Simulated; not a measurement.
A series of calculations on Al8CrGa7N16

Part 1: Relaxation

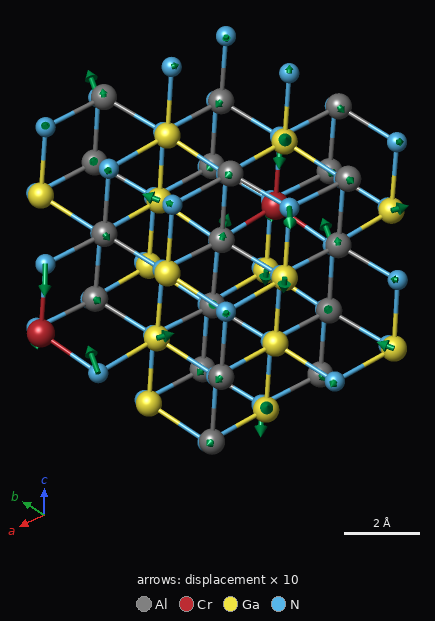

This is a relaxation of a defect cell of composition Al8CrGa7N16 (cell charge +1). The starting structure is drawn; green arrows show the displacements, magnified 10 times.

Style: ball-and-stick. Shown: the atoms within 5.8 Å of the atom that moves most (axes of the conventional cell (2 times the calculation's cell)), from a free direction. Lengths and directions refer to the drawn axes.

Case: Cr on a Ga site (a), charge +1, atoms relaxed at the host's cell.

Theory: DFT PBE, scalar-relativistic, plane waves, PAW. Settings: plane-wave cutoff 420 eV; k-point mesh 2 × 2 × 2; occupations gaussian; smearing width 0.01 eV; collinear spin; atoms relaxed in a fixed cell; force threshold 0.025 eV/Å; at most 45 steps.

### Atoms of which element are displaced furthest, and by how much?

Nitrogen: up to 0.093 Å, against 0.051 Å for gallium.

### Describe the change and its energy.

The energy falls by 0.385 eV per cell of the calculation in 4 geometry steps. The largest force component goes from 1.4 to 0.0095 eV/Å. The largest moves, 0.093 Å, are those of N atoms. By element the largest moves are N 0.093 Å, Ga 0.051 Å, Al 0.024 Å. Cr stays in place. The cell stays as it was. Near-neighbour distances that change, for instance: Cr–N 1.964 → 1.889 Å, Al–N 1.902 → 1.955 Å, Ga–N 1.998 → 2.017 Å, Al–N 1.907 → 1.898 Å. Bond angles that change, for instance: Cr–N–Ga 104.6° → 109.1°, N–Cr–N 104.0° → 107.2°, Al–N–Al 113.4° → 110.4°. Cost: 65 s on 4 threads of Intel(R) Xeon(R) Platinum 8375C CPU @ 2.90GHz (Ice Lake) (shared host), peak memory 1.4 GiB.

Limits of the set-up: the periodic images lie only 7.8 Å apart, so the values are limited by the cell's size; the cell is charged, on a uniform background, and energies carry no finite-size correction.

Part 2: Relaxation

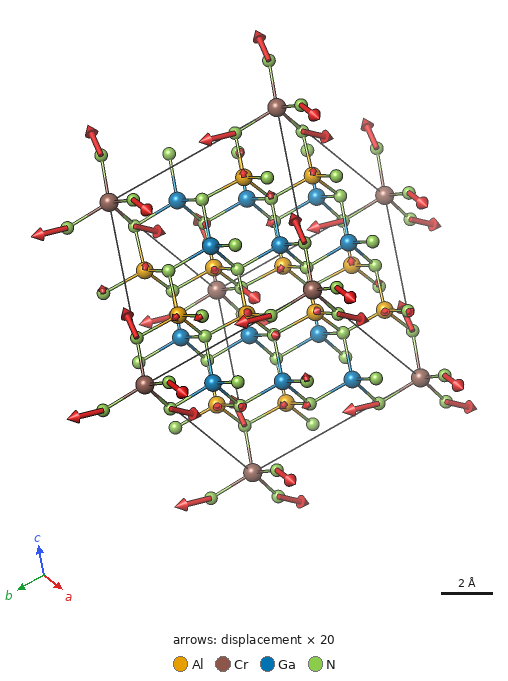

This is a relaxation of a defect cell of composition Al₈CrGa₇N₁₆ (cell charge −1). The starting structure is drawn; red arrows show the displacements, 20 times their true length.

A ball-and-stick model of the cell of the calculation, seen from a free direction.

Case: Cr on a Ga site (a), charge -1, atoms relaxed at the host's cell.

Level of theory: DFT PBE, scalar-relativistic, plane waves, PAW. Settings: plane-wave cutoff 420 eV; k-point mesh 2 × 2 × 2; occupations gaussian; smearing width 0.01 eV; collinear spin; atoms relaxed in a fixed cell; force threshold 0.025 eV/Å; at most 45 steps.

Which element moves most?

Answer. Nitrogen: up to 0.081 Å, against 0.019 Å for aluminium.

Describe the change and its energy.

Answer. The largest moves, 0.081 Å, are those of N atoms. Largest moves by element: N 0.081 Å, Al 0.019 Å, Ga 0.009 Å. Cr stays in place. The cell stays as it was. Near-neighbour distances that change, for instance: Cr–N 1.964 → 2.039 Å, Ga–N 1.998 → 1.949 Å, Al–N 1.902 → 1.875 Å, Ga–N 1.968 → 1.979 Å. Bond angles that change, for instance: Al–N–Cr 110.5° → 107.7°, Al–N–Ga 108.7° → 111.0°. The energy falls by 0.167 eV per cell of the calculation in 4 accepted moves (5 points after the start). The largest force component goes from 0.88 to 0.0082 eV/Å. 1 step only repeated the SCF at the same geometry. The run took 79 s on 4 threads of Intel(R) Xeon(R) Platinum 8375C CPU @ 2.90GHz (Ice Lake) (shared host), peak memory 1.5 GiB.

Limits of the set-up: the k-point mesh is coarse for a cell with partly filled bands; the periodic images lie only 7.8 Å apart, so the values are limited by the cell's size; the cell is charged, on a uniform background, and energies carry no finite-size correction.

Part 3: Defect

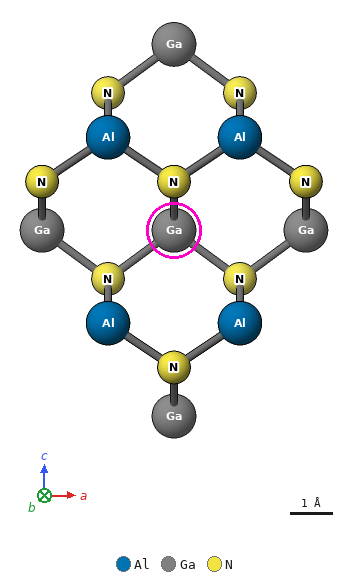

Perfect AlGaN₂. A ball-and-stick model of the atoms within 4.6 Å of one point, in a slice 5.0 Å thick across the line of sight, seen along the b axis.

Level of theory: DFT PBE, scalar-relativistic, plane waves, PAW. Set-up: plane-wave cutoff 420 eV; k-point mesh 2 × 2 × 2; occupations gaussian; smearing width 0.01 eV; collinear spin. The cell is small and the k-mesh coarse, so the numbers are rough. A uniform background neutralises the charged cell. The axes drawn are those of the host's conventional cell.

A gallium atom is replaced by chromium at the ringed place, in charge state −1. The supercell has 32 sites, and the atoms are relaxed at the host's cell.

**How do the neighbours respond?**

In the host the Ga atom has 4 N at 1.97 Å; the Cr atom ends with 4 N at 2.04 Å. Of the host's atoms, a nitrogen atom moves furthest from its site, by 0.07 Å.

The relaxed defect, seen from the same direction:

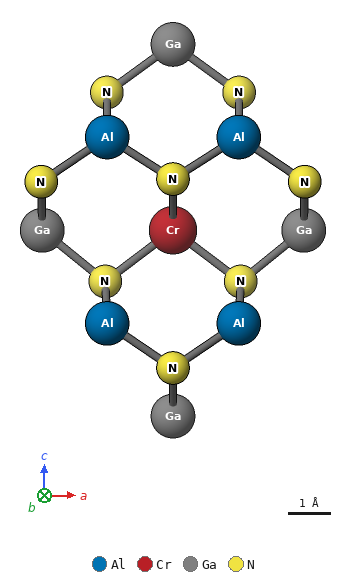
